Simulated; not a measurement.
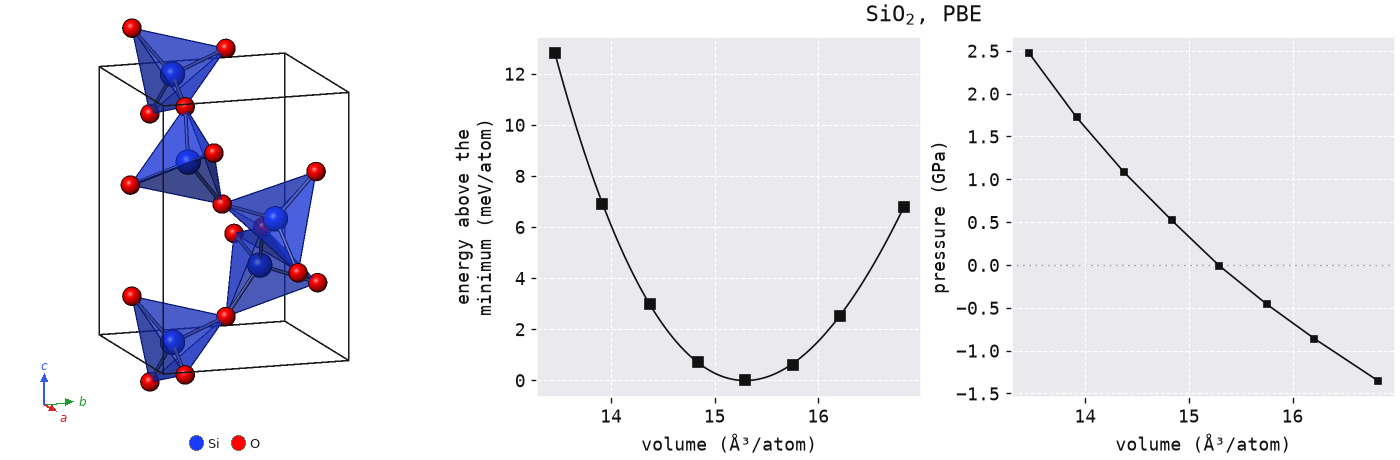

Plotted: energy above the minimum and pressure against volume for SiO₂, space group P4_12_12 (No. 92). The conventional cell is drawn beside the plot.

The given structure:
```cif
data_structure
_symmetry_space_group_name_H-M 'P 1'
_symmetry_Int_Tables_number 1
_cell_length_a 5.0837
_cell_length_b 5.0837
_cell_length_c 7.1009
_cell_angle_alpha 90.000
_cell_angle_beta 90.000
_cell_angle_gamma 90.000
_cell_volume 183.52
loop_
_atom_site_label
_atom_site_type_symbol
_atom_site_fract_x
_atom_site_fract_y
_atom_site_fract_z
_atom_site_occupancy
Si1 Si 0.29386 0.29386 0.00000 1
Si2 Si 0.20614 0.79386 0.25000 1
Si3 Si 0.70614 0.70614 0.50000 1
Si4 Si 0.79386 0.20614 0.75000 1
O1 O 0.24118 0.09345 0.17423 1
O2 O 0.40655 0.74118 0.42423 1
O3 O 0.75882 0.90655 0.67423 1
O4 O 0.59345 0.25882 0.92423 1
O5 O 0.74118 0.40655 0.57577 1
O6 O 0.90655 0.75882 0.32577 1
O7 O 0.25882 0.59345 0.07577 1
O8 O 0.09345 0.24118 0.82577 1
```

Computed with an electronic-structure code: third-order Birch-Murnaghan fit to density functional energies at scaled volumes of the given relaxed cell, shape and atoms relaxed at each volume; energies count from the fitted minimum; plane waves with PAW datasets, Γ-centred k mesh. Level: PBE, no spin polarisation.

```csv
setting,value
wave cutoff,420 eV
k mesh,6×6×4
occupations,Gaussian
smearing width,0.02 eV
```

Q: Give the fitted equation-of-state parameters.

A: A third-order Birch–Murnaghan fit gives V0 = 15.29 Å³/atom, B0 = 16 GPa.

Q: How does the pressure vary with volume?

A: It falls from 2.47 GPa at volume 13.458 Å³/atom to −1.35 GPa at 16.822 Å³/atom, and changes sign near 15.28 Å³/atom.

The computed values:

| volume (Å³/atom) | energy above the minimum (meV/atom) | pressure (GPa) |
| --- | --- | --- |
| 13.458 | 12.8 | 2.47 |
| 13.917 | 6.9 | 1.72 |
| 14.375 | 3.0 | 1.08 |
| 14.834 | 0.7 | 0.52 |
| 15.293 | 0.0 | −0.01 |
| 15.752 | 0.6 | −0.46 |
| 16.210 | 2.5 | −0.86 |
| 16.822 | 6.8 | −1.35 |

Wall time of the runs with 12 atoms in the input, where recorded: PBE fixed-volume relaxation (7 runs), 63 to 77 s each on 4 threads of Intel Xeon at 2.5 GHz (Skylake/Cascade Lake); PBE cell relaxation, 79 s on 4 threads of Intel Xeon at 2.7 GHz. Launch command: `dft run input.yaml --threads 4 --pin off --max-ram 10240MiB --backend cpu --events-out ev --progress --plain --runs-dir out`. This isn't a like-for-like benchmark. The hosts were shared, and the program was a development build.
